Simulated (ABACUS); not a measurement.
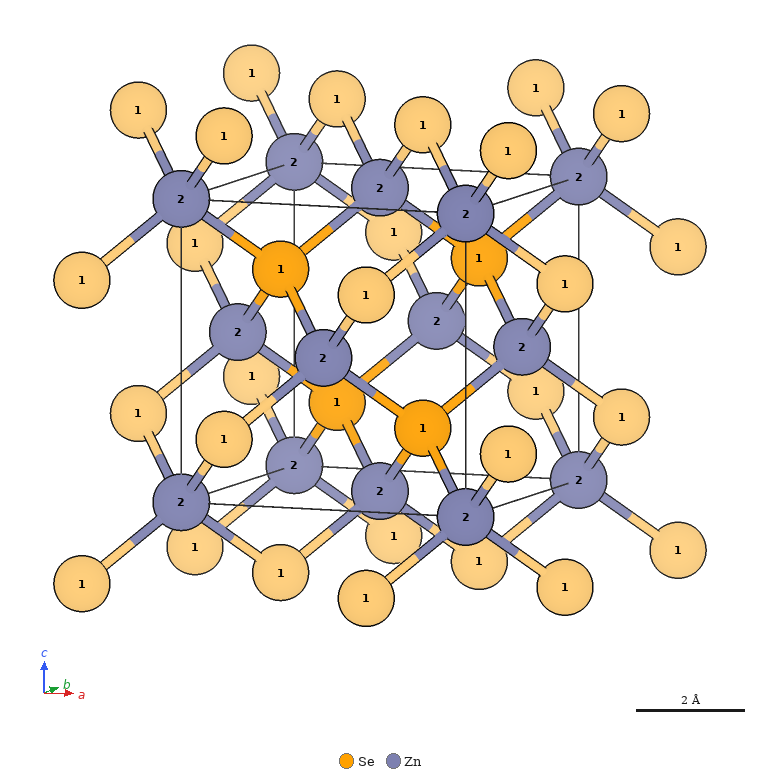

*The input geometry (ball-and-stick view of the cell 4 times as large as that of the calculation, set on its symmetry axes, seen slightly off an axis; neighbours outside the cell are drawn fainter; atoms are numbered from 1 in the order of the input).*

Near neighbours in the crystal (not all of them lie inside the picture): Se has 4 Zn at 2.45 Å; Zn has 4 Se at 2.45 Å.

# Electronic-structure run of ZnSe

System: ZnSe (F-43m, 2 atoms in the cell).
Method: Kohn-Sham DFT of a periodic cell, WC, SSSP 1.3 efficiency PBE, no spin polarisation (ABACUS 3.10.1).

The structure derives from an entry of the Crystallography Open Database. It belongs to a series of runs on one base structure; here: bands on the converged density.

**Input**
```
INPUT_PARAMETERS
suffix              ZnSe
calculation         nscf
basis_type          pw
pseudo_dir          ./
symmetry            -1
dft_functional      wc
ecutwfc             55.0
pseudo_rcut         10
nspin               1
nbands              23
ks_solver           dav
smearing_method     fd
smearing_sigma      0.00367493
scf_thr             1e-08
scf_nmax            100
mixing_type         broyden
mixing_beta         0.7
ecutrho             440.0
init_chg            file
pw_diag_thr         1e-07
out_band            1
kpar                4
```

**File STRU**
```
ATOMIC_SPECIES
Se 78.9710 Se_pbe_v1.uspp.F.UPF
Zn 65.3800 Zn_pbe_v1.uspp.F.UPF

LATTICE_CONSTANT
1.8897261246

LATTICE_VECTORS
0.0000000000 2.8338000000 2.8338000000
2.8338000000 0.0000000000 2.8338000000
2.8338000000 2.8338000000 0.0000000000

ATOMIC_POSITIONS
Direct

Se
0.0
1
0.2500000000 0.2500000000 0.2500000000 1 1 1

Zn
0.0
1
0.0000000000 0.0000000000 0.0000000000 1 1 1
```

**File KPT**
```
K_POINTS
12
Line
0.00000000 0.00000000 0.00000000 10 // G
0.50000000 0.00000000 0.50000000 10 // X
0.50000000 0.25000000 0.75000000 10 // W
0.37500000 0.37500000 0.75000000 10 // K
0.00000000 0.00000000 0.00000000 10 // G
0.50000000 0.50000000 0.50000000 10 // L
0.62500000 0.25000000 0.62500000 10 // U
0.50000000 0.25000000 0.75000000 10 // W
0.50000000 0.50000000 0.50000000 10 // L
0.37500000 0.37500000 0.75000000 1 // K
0.62500000 0.25000000 0.62500000 10 // U
0.50000000 0.00000000 0.50000000 1 // X
```

Hardware: 4 threads of Intel Xeon (Granite Rapids), 16 GiB of memory available, shared host.

Command:
```bash
OMP_NUM_THREADS=1 mpirun -np 4 abacus > log
```

**What the program printed**
```
ABACUS v3.10.1

               Atomic-orbital Based Ab-initio Computation at UStc

 ------------------------------------------------------------------------------------

 READING GENERAL INFORMATION
                           global_out_dir = OUT.ZnSe/
                           global_in_card = INPUT
                               pseudo_dir = ./
                              orbital_dir =
                                    DSIZE = 4
                                    GSIZE = 1

 READING UNITCELL INFORMATION
                                    ntype = 2
                  lattice constant (Bohr) = 1.88973
              lattice constant (Angstrom) = 1

 READING ATOM TYPE 1
                               atom label = Se
                      L=0, number of zeta = 1
                      L=1, number of zeta = 1
                      L=2, number of zeta = 1
             number of atom for this type = 1

 READING ATOM TYPE 2
                               atom label = Zn
                      L=0, number of zeta = 1
                      L=1, number of zeta = 1
                      L=2, number of zeta = 1
             number of atom for this type = 1

                        TOTAL ATOM NUMBER = 2
DIRECT COORDINATES
    atom                   x                   y                   z     mag                  vx                  vy                  vz
taud_Se1            0.2500000000        0.2500000000        0.2500000000  0.0000        0.0000000000        0.0000000000        0.0000000000
taud_Zn1            0.0000000000        0.0000000000        0.0000000000  0.0000        0.0000000000        0.0000000000        0.0000000000

                          Volume (Bohr^3) = 307.138
                             Volume (A^3) = 45.5132

 Lattice vectors: (Cartesian coordinate: in unit of a_0)
                   +0             +2.8338             +2.8338
              +2.8338                  +0             +2.8338
              +2.8338             +2.8338                  +0
 Reciprocal vectors: (Cartesian coordinate: in unit of 2 pi/a_0)
            -0.176442           +0.176442           +0.176442
            +0.176442           -0.176442           +0.176442
            +0.176442           +0.176442           -0.176442
 The esolver type has been set to : ksdft_pw

                PAO radial cut off (Bohr) = 10

 Read in pseudopotential file is Se_pbe_v1.uspp.F.UPF
                     pseudopotential type = US
          exchange-correlation functional = PBE
                 nonlocal core correction = 1
                        valence electrons = 6
                                     lmax = 2
                           number of zeta = 2
                     number of projectors = 6
                           L of projector = 0
                           L of projector = 0
                           L of projector = 1
                           L of projector = 1
                           L of projector = 2
                           L of projector = 2
 XC functional updated to : wc
          exchange-correlation functional = WC
                PAO radial cut off (Bohr) = 10

 Read in pseudopotential file is Zn_pbe_v1.uspp.F.UPF
                     pseudopotential type = US
          exchange-correlation functional = PBE
                 nonlocal core correction = 0
                        valence electrons = 20
                                     lmax = 2
                           number of zeta = 5
                     number of projectors = 6
                           L of projector = 0
                           L of projector = 0
                           L of projector = 1
                           L of projector = 1
                           L of projector = 2
                           L of projector = 2
 XC functional updated to : wc
          exchange-correlation functional = WC
     initial pseudo atomic orbital number = 17

 SETUP THE ELECTRONS NUMBER
            electron number of element Se = 6
      total electron number of element Se = 6
            electron number of element Zn = 20
      total electron number of element Zn = 20
            AUTOSET number of electrons:  = 26
                           occupied bands = 13
                                   NBANDS = 23
                                   NLOCAL = 18

%%%%%%%%%%%%%%%%%%%%%%%%%%%%%%%%%%%%%%%%%%%%%%%%%%%%%%%%%%%%%%%%%%%%%%%%%%%%%%%%%%%%%%%%%%%%%%%%%%%%%%%%%%
 Warning: the number of valence electrons in pseudopotential > 12 for Zn: [Ar] 3d10 4s2
 Pseudopotentials with additional electrons can yield (more) accurate outcomes, but may be less efficient.
 If you're confident that your chosen pseudopotential is appropriate, you can safely ignore this warning.
%%%%%%%%%%%%%%%%%%%%%%%%%%%%%%%%%%%%%%%%%%%%%%%%%%%%%%%%%%%%%%%%%%%%%%%%%%%%%%%%%%%%%%%%%%%%%%%%%%%%%%%%%%

 SETUP THE PLANE WAVE BASIS
 energy cutoff for charge/potential (unit:Ry) = 220
            fft grid for charge/potential = [ 36, 36, 36 ]
                        fft grid division = [ 1, 1, 1 ]
        big fft grid for charge/potential = [ 54, 54, 54 ]
                                     nbxx = 157464
                                     nrxx = 46656

 SETUP PLANE WAVES FOR CHARGE/POTENTIAL
                    number of plane waves = 16865
                         number of sticks = 859

 PARALLEL PW FOR CHARGE/POTENTIAL
     PROC   COLUMNS(POT)             PW
        1            859          16865
 --------------- sum -------------------
        1            859          16865
                            number of |g| = 214
                                  max |g| = 19.7686
                                  min |g| = 0

 energy cutoff for dense charge/potential (unit:Ry) = 440
      fft grid for dense charge/potential = [ 54, 54, 54 ]
                                     nrxx = 157464

 SETUP PLANE WAVES FOR dense CHARGE/POTENTIAL
                    number of plane waves = 47831
                         number of sticks = 1735

 PARALLEL PW FOR dense CHARGE/POTENTIAL
     PROC   COLUMNS(POT)             PW
        1           1735          47831
 --------------- sum -------------------
        1           1735          47831
                            number of |g| = 428
                                  max |g| = 39.6928
                                  min |g| = 0

----------- Double Check Mixing Parameters Begin ------------
mixing_type: broyden
mixing_beta: 0.7
mixing_gg0: 1
mixing_gg0_min: 0.1
mixing_ndim: 8
----------- Double Check Mixing Parameters End ------------

 SETUP K-POINTS
                                    nspin = 1
                                   nkstot = 102
K-POINTS DIRECT COORDINATES
 KPOINTS    DIRECT_X    DIRECT_Y    DIRECT_Z  WEIGHT
       1  0.00000000  0.00000000  0.00000000  1.0000
       2  0.05000000  0.00000000  0.05000000  1.0000
       3  0.10000000  0.00000000  0.10000000  1.0000
       4  0.15000000  0.00000000  0.15000000  1.0000
       5  0.20000000  0.00000000  0.20000000  1.0000
       6  0.25000000  0.00000000  0.25000000  1.0000
       7  0.30000000  0.00000000  0.30000000  1.0000
       8  0.35000000  0.00000000  0.35000000  1.0000
       9  0.40000000  0.00000000  0.40000000  1.0000
      10  0.45000000  0.00000000  0.45000000  1.0000
      11  0.50000000  0.00000000  0.50000000  1.0000
      12  0.50000000  0.02500000  0.52500000  1.0000
      13  0.50000000  0.05000000  0.55000000  1.0000
      14  0.50000000  0.07500000  0.57500000  1.0000
      15  0.50000000  0.10000000  0.60000000  1.0000
      16  0.50000000  0.12500000  0.62500000  1.0000
      17  0.50000000  0.15000000  0.65000000  1.0000
      18  0.50000000  0.17500000  0.67500000  1.0000
      19  0.50000000  0.20000000  0.70000000  1.0000
      20  0.50000000  0.22500000  0.72500000  1.0000
      21  0.50000000  0.25000000  0.75000000  1.0000
      22  0.48750000  0.26250000  0.75000000  1.0000
      23  0.47500000  0.27500000  0.75000000  1.0000
      24  0.46250000  0.28750000  0.75000000  1.0000
      25  0.45000000  0.30000000  0.75000000  1.0000
      26  0.43750000  0.31250000  0.75000000  1.0000
      27  0.42500000  0.32500000  0.75000000  1.0000
      28  0.41250000  0.33750000  0.75000000  1.0000
      29  0.40000000  0.35000000  0.75000000  1.0000
      30  0.38750000  0.36250000  0.75000000  1.0000
[... 72 further k points ...]

           k-point number in this process = 26
       minimum distributed K point number = 25

[... K-POINTS CARTESIAN COORDINATES: 26 rows ...]

[... K-POINTS DIRECT COORDINATES: 26 rows ...]

 SETUP PLANE WAVES FOR WAVE FUNCTIONS
     energy cutoff for wavefunc (unit:Ry) = 55
              fft grid for wave functions = [ 36, 36, 36 ]
                    number of plane waves = 2733
                         number of sticks = 253

 PARALLEL PW FOR WAVE FUNCTIONS
     PROC   COLUMNS(POT)             PW
        1            253           2733
 --------------- sum -------------------
        1            253           2733

 SETUP NONLOCAL PSEUDOPOTENTIALS IN PLANE WAVE BASIS
 Se non-local projectors:
 projector 1 L=0
 projector 2 L=0
 projector 3 L=1
 projector 4 L=1
 projector 5 L=2
 projector 6 L=2
 Zn non-local projectors:
 projector 1 L=0
 projector 2 L=0
 projector 3 L=1
 projector 4 L=1
 projector 5 L=2
 projector 6 L=2
      TOTAL NUMBER OF NONLOCAL PROJECTORS = 36

 Init Non-Local PseudoPotential table :
 Init Non-Local-Pseudopotential done.

                                     npwx = 2154

 Make real space PAO into reciprocal space.
       max mesh points in Pseudopotential = 763
     dq(describe PAO in reciprocal space) = 0.01
                                    max q = 894

 number of pseudo atomic orbitals for Se is 2
WARNING: norm of atomic wavefunction # 2 of atomic type Se is 0.999991, renormalized

 number of pseudo atomic orbitals for Zn is 5
WARNING: norm of atomic wavefunction # 4 of atomic type Zn is 0.999965, renormalized
WARNING: norm of atomic wavefunction # 5 of atomic type Zn is 0.990465, renormalized

 -------------------------------------------
 NONSELF-CONSISTENT
 -------------------------------------------
                                 init_chg = file
 try to read charge from file
 Read in the charge density: OUT.ZnSe//ZnSe-CHARGE-DENSITY.restart

 PW ALGORITHM --------------- ION=   1  ELEC=   1--------------------------------
 k(1/102) Iter steps (avg)=12 threshold=1e-07
 k(2/102) Iter steps (avg)=13 threshold=1e-07
 k(3/102) Iter steps (avg)=12 threshold=1e-07
 k(4/102) Iter steps (avg)=12 threshold=1e-07
 k(5/102) Iter steps (avg)=13 threshold=1e-07
 k(6/102) Iter steps (avg)=14 threshold=1e-07
 k(7/102) Iter steps (avg)=16 threshold=1e-07
 k(8/102) Iter steps (avg)=17 threshold=1e-07
 k(9/102) Iter steps (avg)=28 threshold=1e-07
 k(10/102) Iter steps (avg)=19 threshold=1e-07
 k(11/102) Iter steps (avg)=18 threshold=1e-07
 k(12/102) Iter steps (avg)=17 threshold=1e-07
 k(13/102) Iter steps (avg)=19 threshold=1e-07
 k(14/102) Iter steps (avg)=19 threshold=1e-07
 k(15/102) Iter steps (avg)=27 threshold=1e-07
 k(16/102) Iter steps (avg)=20 threshold=1e-07
 k(17/102) Iter steps (avg)=15 threshold=1e-07
 k(18/102) Iter steps (avg)=16 threshold=1e-07
 k(19/102) Iter steps (avg)=30 threshold=1e-07
 k(20/102) Iter steps (avg)=24 threshold=1e-07
 k(21/102) Iter steps (avg)=29 threshold=1e-07
 k(22/102) Iter steps (avg)=23 threshold=1e-07
 k(23/102) Iter steps (avg)=16 threshold=1e-07
 k(24/102) Iter steps (avg)=17 threshold=1e-07
 k(25/102) Iter steps (avg)=17 threshold=1e-07
 k(26/102) Iter steps (avg)=16 threshold=1e-07
[... levels at 26 k points of this process ...]

 Density error is 0.00000000000
                          Error Threshold = 1.00000000000e-07
----------------------------------------------------------
     Energy           Rydberg                 eV
----------------------------------------------------------
 E_KohnSham     -504.9436423592      -6870.1107049599
 E_KS(sigma->0) -504.9436423008      -6870.1107041644
 E_Harris       -504.9436423592      -6870.1107049599
 E_band         -49.1554828222       -668.7946543226
 E_one_elec     -469.7683068992      -6391.5257136421
 E_Hartree      241.0145526058       3279.1712163600
 E_xc           -71.5754002654       -973.8332802408
 E_Ewald        -204.6144876835      -2783.9229258463
 E_entropy(-TS) -0.0000001169        -0.0000015908
 E_descf        0.0000000000         0.0000000000
 E_exx          0.0000000000         0.0000000000
 E_Fermi        0.5001098169         6.8043431357
----------------------------------------------------------

 charge density convergence is achieved
 final etot is -6870.1107050 eV
 EFERMI = 6.8043431357 eV

 STATE ENERGY(eV) AND OCCUPATIONS    NSPIN == 1
 1/26 kpoint (Cartesian) = 0.0000 0.0000 0.0000 (2085 pws)
       1       -119.003      0.0196078
       2       -73.1716      0.0196078
       3       -73.1716      0.0196078
       4       -73.1716      0.0196078
       5       -7.10290      0.0196078
       6      -0.351935      0.0196078
       7      -0.351935      0.0196078
       8      -0.351935      0.0196078
       9      0.0206134      0.0196078
      10      0.0206134      0.0196078
      11        6.21300      0.0196077
      12        6.21300      0.0196077
      13        6.21300      0.0196077
      14        7.32015    6.48947e-07
      15        11.9400    4.83873e-47
      16        11.9400    4.83873e-47
      17        11.9400    4.83871e-47
      18        15.8874    2.50004e-81
      19        17.6848        0.00000
      20        17.6848        0.00000
      21        19.0888        0.00000
      22        19.0888        0.00000
      23        19.0888        0.00000

 2/26 kpoint (Cartesian) = 0.0000 0.017644 0.0000 (2093 pws)
       1       -119.003      0.0196078
       2       -73.1716      0.0196078
       3       -73.1716      0.0196078
       4       -73.1716      0.0196078
       5       -7.08062      0.0196078
       6      -0.353830      0.0196078
       7      -0.347065      0.0196078
       8      -0.347065      0.0196078
       9      0.0185517      0.0196078
      10      0.0218062      0.0196078
      11        5.82414      0.0196078
      12        6.13543      0.0196078
      13        6.13543      0.0196078
      14        7.73288    1.68763e-10
      15        11.7803    1.17937e-45
      16        12.0557    4.78091e-48
      17        12.0557    4.78091e-48
      18        16.1232    2.23975e-83
      19        17.0707        0.00000
      20        17.7202        0.00000
      21        19.1785        0.00000
      22        19.1785        0.00000
      23        19.5055        0.00000

 3/26 kpoint (Cartesian) = 0.0000 0.035288 0.0000 (2109 pws)
       1       -119.003      0.0196078
       2       -73.1717      0.0196078
       3       -73.1716      0.0196078
       4       -73.1716      0.0196078
       5       -7.01510      0.0196078
       6      -0.358806      0.0196078
       7      -0.332637      0.0196078
       8      -0.332637      0.0196078
       9      0.0127741      0.0196078
      10      0.0252763      0.0196078
      11        5.17388      0.0196078
      12        5.92332      0.0196078
      13        5.92332      0.0196078
      14        8.44267    1.15378e-16
      15        11.3936    2.69814e-42
      16        12.3823    6.96894e-51
      17        12.3823    6.96894e-51
      18        16.0124    2.05064e-82
      19        16.8287        0.00000
      20        17.8260        0.00000
      21        19.4471        0.00000
      22        19.4471        0.00000
      23        20.0073        0.00000

 4/26 kpoint (Cartesian) = 0.0000 0.052932 0.0000 (2109 pws)
       1       -119.003      0.0196078
       2       -73.1717      0.0196078
       3       -73.1716      0.0196078
       4       -73.1716      0.0196078
       5       -6.91034      0.0196078
       6      -0.364844      0.0196078
       7      -0.309238      0.0196078
       8      -0.309238      0.0196078
       9     0.00460828      0.0196078
      10      0.0306808      0.0196078
      11        4.51263      0.0196078
      12        5.62358      0.0196078
      13        5.62358      0.0196078
      14        9.15699    7.20396e-23
      15        10.9245    3.20014e-38
      16        12.8729    3.81589e-55
      17        12.8729    3.81589e-55
      18        15.1378    8.10693e-75
      19        17.7016        0.00000
      20        18.0015        0.00000
      21        19.8937        0.00000
      22        19.8937        0.00000
      23        20.4513        0.00000

 5/26 kpoint (Cartesian) = 0.0000 0.070577 0.0000 (2093 pws)
       1       -119.003      0.0196078
       2       -73.1716      0.0196078
       3       -73.1716      0.0196078
       4       -73.1716      0.0196078
       5       -6.77329      0.0196078
       6      -0.368995      0.0196078
       7      -0.278016      0.0196078
       8      -0.278016      0.0196078
       9    -0.00333688      0.0196078
      10      0.0374932      0.0196078
      11        3.87791      0.0196078
      12        5.28468      0.0196078
      13        5.28468      0.0196078
      14        9.74993    5.09784e-28
      15        10.4600    3.46653e-34
      16        13.4800    2.03440e-60
      17        13.4800    2.03440e-60
      18        14.5229    1.77730e-69
      19        18.2445        0.00000
      20        18.7281        0.00000
      21        20.5153        0.00000
      22        20.5153        0.00000
      23        20.9552        0.00000

 6/26 kpoint (Cartesian) = 0.0000 0.088221 0.0000 (2085 pws)
       1       -119.003      0.0196078
       2       -73.1716      0.0196078
       3       -73.1716      0.0196078
       4       -73.1716      0.0196078
       5       -6.61411      0.0196078
       6      -0.368238      0.0196078
       7      -0.240910      0.0196078
       8      -0.240910      0.0196078
       9    -0.00653446      0.0196078
      10      0.0450449      0.0196078
      11        3.28040      0.0196078
      12        4.94508      0.0196078
      13        4.94508      0.0196078
      14        10.0331    1.76873e-30
      15        10.0911    5.54221e-31
      16        14.1668    2.20144e-66
      17        14.1668    2.20144e-66
      18        14.3327    7.98248e-68
      19        18.5513        0.00000
      20        19.7985        0.00000
      21        21.3054        0.00000
      22        21.3054        0.00000
      23        21.5930        0.00000

[... levels at 20 further k points ...]

 --------------------------------------------
 !FINAL_ETOT_IS -6870.110704959860 eV
 --------------------------------------------

 Output bands in file: OUT.ZnSe/BANDS_1.dat
```

**Key numbers**

- outcome: converged
- space group (tolerance 0.01 Å): F-43m (216)
- electrons treated: 26
- Fermi energy of the self-consistent step: 6.795 eV
- gap on the band path: 1.11 eV
- wall time: 8.8 s (CPU time 35 s)
- peak memory: 0.96 GiB
